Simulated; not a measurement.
System: WS₂ (a slab or sheet, periodic in two directions).

The given structure:
```yaml
crystal:
  lattice:
    - [3.15974, 0.00000, 0.00000]
    - [-1.57987, 2.73642, 0.00000]
    - [0.00000, 0.00000, 32.29053]
  atoms:
    - { symbol: S, position: [0.33333, 0.66667, 0.45120] }
    - { symbol: W, position: [0.66667, 0.33333, 0.50001] }
    - { symbol: S, position: [0.33333, 0.66667, 0.54881] }
```

Input of one of the runs behind the figure:
```
crystal:
  lattice:
    - [3.159740063, 0.0, 0.0]
    - [-1.5798700315, 2.736415164, 0.0]
    - [0.0, 0.0, 32.2905332489]
  atoms:
    - { symbol: S, position: [0.3333333333, 0.6666666667, 0.451202317] }
    - { symbol: W, position: [0.6666666667, 0.3333333333, 0.5000058821] }
    - { symbol: S, position: [0.3333333333, 0.6666666667, 0.5488105816] }
  periodic: [true, true, false]
basis:
  ecutwfc: 420
kpoints:
  mp_grid: { grid: [12, 12, 1] }
  band_path:
    path:
      - [0, 0, 0]
      - [0.5, 0, 0]
      - [0.3333333333333, 0.3333333333333, 0]
      - [0, 0, 0]
    npoints: 8
hamiltonian:
  xc: pbe
  dispersion: d3bj
scf:
  occupations: { method: gaussian, width: 0.02 }
output:
  forces: true
  stress: true
  eigenvalues: true
  write_density: true
  write_potential: true
  elf: true
  volumetric_format: npy
efield:
  axis: 3
  amplitude: -0.2
```

Launched with:
```bash
dft run input.yaml --threads 1 --pin off --max-ram 2560MiB --backend cpu --events-out ev --progress --plain --runs-dir out
```

How it was computed, with an electronic-structure code: a free-standing sheet in an external electric field along +c, atoms held, the sheet is isolated along c, plane waves with PAW datasets, Γ-centred k mesh. Level: PBE with D3(BJ), no spin polarisation.

- wave cutoff: 420 eV
- k mesh: 12×12×1
- occupations: Gaussian
- smearing width: 0.02 eV
- cell kind: slab
- boundary: isolated

What does the calculation give for the energy change against field along the normal? The field along the normal takes the values −0.20, 0.00, 0.10, 0.20, 0.35 V/Å.

A parabola through the points at small field, E = −pF − αF²/2, gives a polarisability α of 0.24 e·Å²/V per cell and a dipole p of 0.000 e·Å, zero within the fit. Among the computed points the energy change is highest at 0.00 V/Å and falls on both sides, to −4.89 meV/cell at −0.20 V/Å and −14.97 meV/cell at 0.35 V/Å, as the field polarises the system.

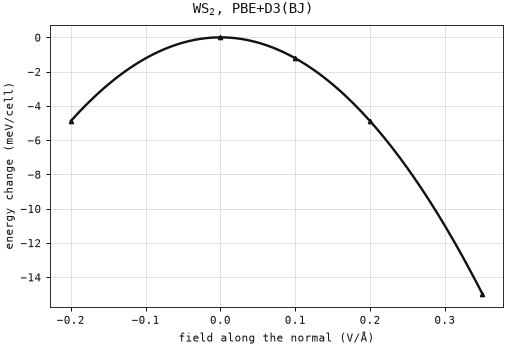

Limits of the calculation: xc potential rough in thin density.

Run times: 4 timed runs behind this (PBE+D3(BJ) single point; inputs of 3 atoms) took 13 to 14 s of wall time each, on one thread of AMD EPYC 7R43 (Zen 3). The hosts were shared, so the times are rough. The program was a development build.
